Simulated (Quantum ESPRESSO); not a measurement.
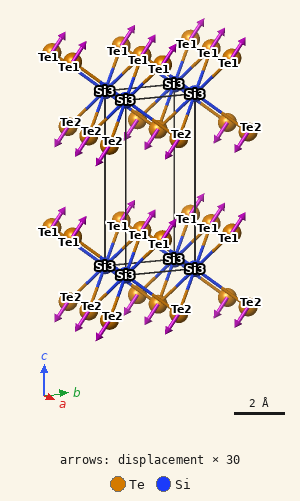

This is a relaxation of a crystal of SiTe2 (set up in C2/m). The starting structure is drawn; purple arrows show the displacements, 30 times their true length.

The picture is a ball-and-stick view of the cell of the calculation, seen slightly off an axis.

The run lets the atoms move in a fixed cell. The cell is held at a strain of −4.0 % (uniaxial x).

Level of theory: Kohn-Sham DFT of a periodic cell, PBEsol, GBRV 1.5 PBEsol in Quantum ESPRESSO.

Input file:
```
&CONTROL
  calculation = 'relax'
  prefix = 'pwscf'
  outdir = './tmp'
  pseudo_dir = './pseudo'
  tprnfor = .true.
  tstress = .true.
  disk_io = 'low'
  nstep = 40
  forc_conv_thr = 0.0004
  etot_conv_thr = 1d-05
/
&SYSTEM
  ibrav = 0
  nat = 3
  ntyp = 2
  ecutwfc = 45
  ecutrho = 360
  nbnd = 14
  occupations = 'smearing'
  smearing = 'fd'
  degauss = 0.00367493
/
&ELECTRONS
  conv_thr = 6d-10
  electron_maxstep = 120
  mixing_beta = 0.5
/
&IONS
  ion_dynamics = 'bfgs'
/
ATOMIC_SPECIES
Te   127.6000 te_pbesol_v1.uspp.F.UPF
Si    28.0850 si_pbesol_v1.uspp.F.UPF
CELL_PARAMETERS angstrom
   3.6484515574    0.0000000000    0.0000000000
  -1.8242257787    3.2913038887    0.0000000000
   0.0000000000    0.0000000000    7.0790864000
ATOMIC_POSITIONS crystal
Te     0.6666666667    0.3333333333    0.2265916000
Te     0.3333333333    0.6666666667    0.7734084000
Si     0.0000000000    0.0000000000    0.0000000000
K_POINTS automatic
8 8 4 0 0 0
```

Launched with:
```bash
OMP_NUM_THREADS=1 mpirun -n 2 pw.x -nk 2 -in pw.in > pw.out
```

### Describe the change and its energy.

The largest moves, 0.034 Å, are those of Te1 and Te2. Te2 goes roughly along [−1 −3 −2]. Si stays in place. The cell stays as it was. Some distances before and after: Te1–Si3 2.665 → 2.690 Å. The space group stays C2/m (No. 12). The energy falls by 3.2 meV per atom in 8 geometry steps. Largest force component: 0.29 eV/Å at the start, 0.0076 eV/Å at the end.

Limits of the set-up: layers or molecules are held without a dispersion correction, so any spacing between them is unreliable.

The PBEsol relaxation behind this (3 atoms in its input) took 3 min of wall time on 2 MPI ranks of Arm Neoverse V1. The host was shared with other jobs, which can slow a run. The version of Quantum ESPRESSO was 7.5.
